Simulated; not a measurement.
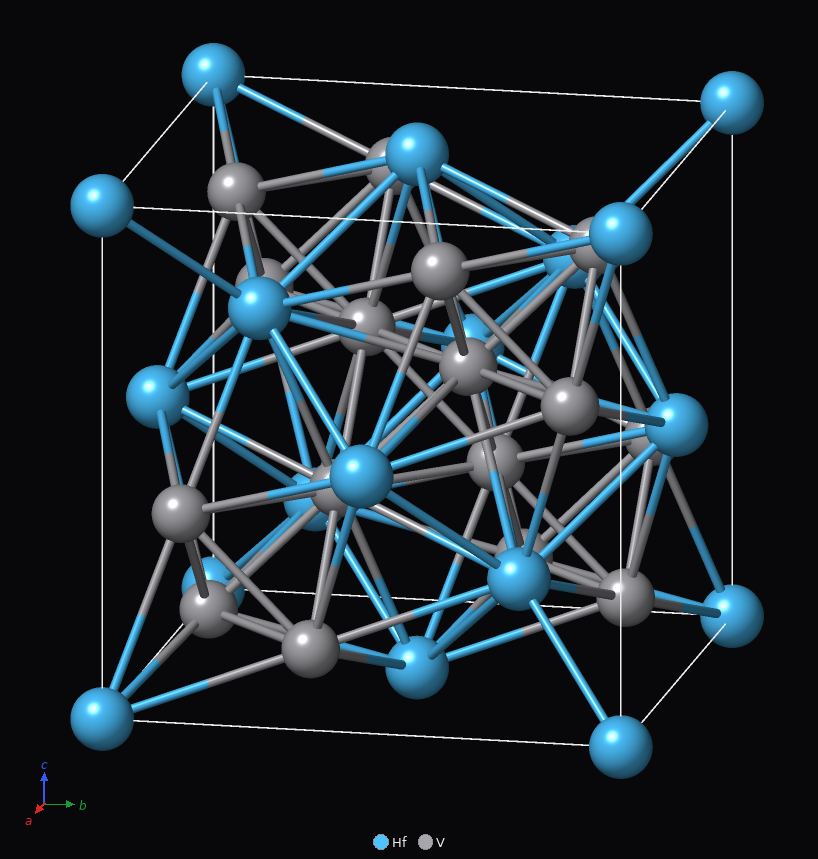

Ball-and-stick representation of a periodic structure, projected slightly off an axis. The frame is the conventional unit cell; atoms at its boundary are shown with their periodic copies. Cell: a = 7.32 Å, b = 7.32 Å, c = 7.32 Å, α = 90.00°, β = 90.00°, γ = 90.00°.

It goes back to a structure as deposited in the Crystallography Open Database. Earlier steps of the study may have refined or changed the cell and positions. It was run through an electronic-structure code as a DFT input.

**Describe the crystal.**

The formula is HfV2. The symmetry is that of Fd-3m (No. 227), on a face-centred cubic lattice. Type of structure: cubic Laves phase (C15, MgCu₂ type). Cell content 8 Hf, 16 V; Z = 8. Hf is linked to twelve V and four Hf (about 3.0 Å to V, 3.2 Å to Hf). Every V atom has six Hf and six V (about 3.0 Å to Hf, 2.6 Å to V) as neighbours. The bonds build a three-dimensional framework.

Results below were computed with an electronic-structure code, DFT PBE, scalar-relativistic, plane waves, PAW; the settings were a 420 eV plane-wave basis, k-points about 0.19 Å⁻¹ apart, Gaussian smearing of 0.1 eV, no spin polarisation.

**What is the band gap, if any?**

A metal: bands cross the Fermi level.

**State the Bader charges by element.**

Hf +0.75 e; V -0.37 e.

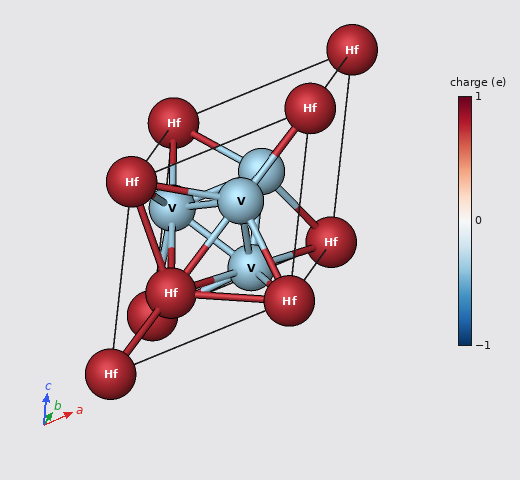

The atoms coloured by those charges. The run's cell of 6 atoms is drawn, so axes and origin can differ from the first picture.

**Is this an equilibrium geometry for the method given?**

Yes. All forces vanish to within 0.01 eV/Å. The pressure is 0.0 GPa, close to zero.

The PBE single point behind this (6 atoms in its input) needed 72 s on one thread of Arm Neoverse V1. Command: `dft run input.yaml --threads 1 --pin off --max-ram 2560MiB --backend cpu --events-out ev --progress --plain --runs-dir out`. The host was shared with other jobs. The program was a development build.
